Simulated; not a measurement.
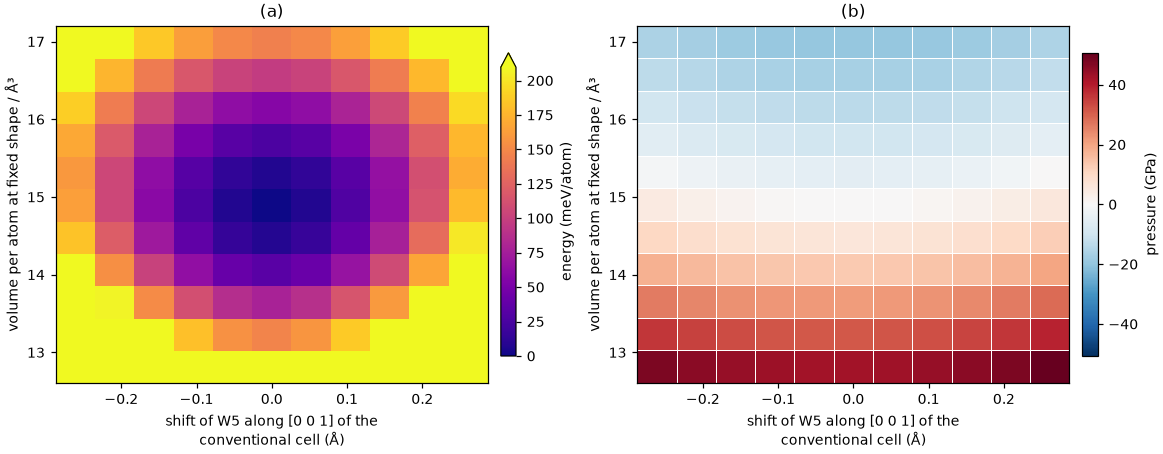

P₂W (Cmc2_1, No. 36; 6 atoms in the cell). The energy is mapped over a free internal coordinate and the cell. Coordinates scanned: (1) shift of W5 along [0 0 1] of the conventional cell, Cartesian (0 0 1), its symmetry partners moved as symmetry demands (measured in the relaxed cell); (2) volume per atom at fixed shape. Nothing is relaxed (all other coordinates fixed). The scan uses an 11 × 11 grid. Points are written as (first, second). Energies: meV/atom, counted from the lowest grid point. The cutoff or the k-mesh is coarse on purpose, so the values aren't converged. The lowest point has no gap; 6 points of the grid have one on the k-mesh. The calculation used DFT PBE, scalar-relativistic, plane waves, PAW. Settings: cutoff 420 eV, k-mesh 6×6×4 in the order of the run's cell vectors, gaussian smearing 0.15 eV, no spin polarisation.

Panel (a) is the energy; panel (b) is the computed pressure, in GPa.

Drawn: one coloured cell a grid point, one colour for all values above the top of the scale.

### How does the pressure vary over the map, and what is it at the lowest grid point?

It runs from −20 GPa at (0.000 Å, 16.99 Å³) to 51 GPa at (0.261 Å, 12.82 Å³). At the lowest grid point, (0.000 Å, 14.90 Å³), it is 0 GPa. The pressure is minus the slope of the energy with volume, so it vanishes at the true minimum, which need not be a grid point.

| second ↓, first → | −0.261 | −0.209 | −0.157 | −0.104 | −0.052 | 0.000 | 0.052 | 0.104 | 0.157 | 0.209 | 0.261 |
| --- | --- | --- | --- | --- | --- | --- | --- | --- | --- | --- | --- |
| 16.99 | −16 | −17 | −18 | −19 | −20 | −20 | −20 | −19 | −18 | −17 | −16 |
| 16.57 | −13 | −15 | −16 | −16 | −17 | −17 | −17 | −16 | −15 | −14 | −13 |
| 16.16 | −10 | −11 | −12 | −13 | −13 | −14 | −13 | −13 | −12 | −11 | −9 |
| 15.74 | −6 | −7 | −8 | −9 | −10 | −10 | −10 | −9 | −8 | −7 | −5 |
| 15.32 | −1 | −3 | −4 | −5 | −5 | −5 | −5 | −4 | −3 | −2 | 0 |
| 14.90 | 4 | 3 | 2 | 1 | 0 | 0 | 0 | 1 | 2 | 4 | 6 |
| 14.49 | 11 | 9 | 8 | 7 | 6 | 6 | 6 | 7 | 8 | 10 | 12 |
| 14.07 | 18 | 16 | 15 | 14 | 13 | 13 | 14 | 14 | 16 | 18 | 20 |
| 13.65 | 26 | 25 | 23 | 22 | 22 | 22 | 22 | 23 | 24 | 26 | 29 |
| 13.23 | 36 | 34 | 33 | 32 | 31 | 31 | 32 | 33 | 34 | 36 | 39 |
| 12.82 | 48 | 46 | 44 | 43 | 43 | 43 | 43 | 44 | 46 | 48 | 51 |

The run behind this (6 atoms in its input) took 3.9 min of wall time on 4 threads of Arm Neoverse V2. Command: `dft run input.yaml --threads 4 --pin off --max-ram 8192MiB --backend cpu --events-out ev --progress --plain --runs-dir out`. The host was shared, so the time is rough. The program was a development build.
